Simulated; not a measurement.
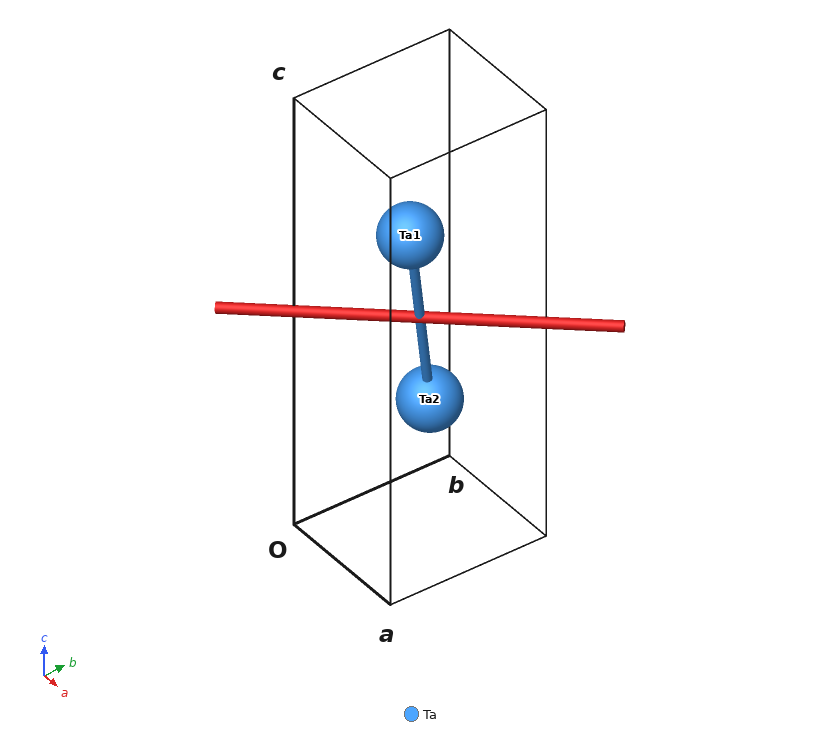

For Ta, the input geometry of an electronic-structure calculation (not necessarily at equilibrium): the coloured rod is the axis of a symmetry operation of the crystal. Symmetry computed with spglib at a tolerance of 0.002 Å; standard conventional cell.

a = 2.900 Å, b = 2.900 Å, c = 5.166 Å, α = 90.00°, β = 90.00°, γ = 120.00°.

```tsv
atom	x	y	z
Ta1	0.6667	0.3333	0.7500
Ta2	0.3333	0.6667	0.2500
```

Take the operation x, y, z → y, x, −z+1.

Question: What kind of operation is it, and where does it lie?

Answer: It is a 2-fold rotation, about the line along [1 1 0] through (1/2, 1/2, 1/2).

Question: Onto which atom does it carry each atom (up to whole multiples of a, b and c)?

Answer: Ta1 → Ta2, Ta2 → Ta1.

Time and hardware: the LDA single point behind this (2 atoms in its input) took 4.1 s on one thread (processor not recorded). The program was a development build.
